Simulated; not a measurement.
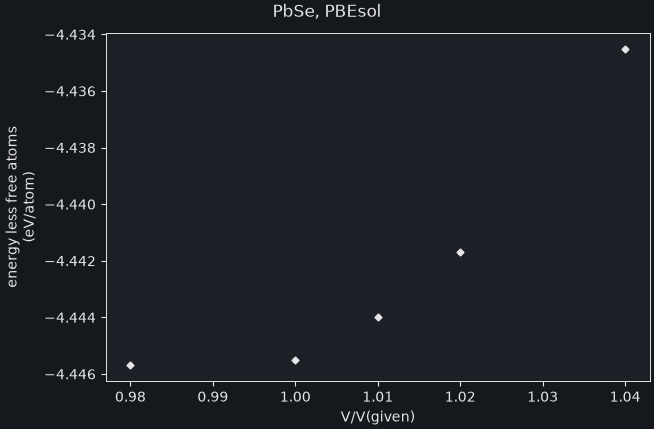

The figure shows the energy less free atoms against V/V(given) for PbSe, space group Fm-3m (No. 225).

Structure:
```yaml
crystal:
  lattice:
    - [0.00000, 3.06215, 3.06215]
    - [3.06215, 0.00000, 3.06215]
    - [3.06215, 3.06215, 0.00000]
  atoms:
    - { symbol: Pb, position: [0.00000, 0.00000, 0.00000] }
    - { symbol: Se, position: [0.50000, 0.50000, 0.50000] }
```

Method: periodic Kohn-Sham DFT of a crystal at fixed atoms, scaled to the stated factor times the given cell; pressure positive in compression, energy less spherical unpolarised free atoms. Level: PBEsol, no spin-orbit coupling.

```
           setting              value
            method  all-electron LAPW
        relativity             scalar
            k mesh              9×9×9
       occupations        Fermi–Dirac
    smearing width            0.01 eV
basis error target    0.25 (meV/atom)
           nucleus           Gaussian
```

V(given) is 28.71 Å³/atom.

From this curve and the settings, what does the calculation give for the pressure at the same points?

The pressure falls from 0.499 GPa at V/V(given) 0.98 to −2.405 GPa at 1.04, and changes sign near 0.99.

```tsv
V/V(given)	pressure (GPa)
0.98	0.499
1.00	-0.576
1.01	-1.071
1.02	-1.540
1.04	-2.405
```

Keep in mind: no spin-orbit coupling on heavy atoms; small gap, it may come from the mesh.

Timing: 5 timed runs behind this (inputs of 2 atoms) needed 11 to 32 s of wall time each (median 15 s), on one thread of Arm Neoverse V2. Launch command: `dft run input.yaml --threads 1 --pin off --max-ram 3072MiB --backend cpu --events-out ev --progress --plain --runs-dir out`. The hosts were shared with other jobs. The program was a development build.
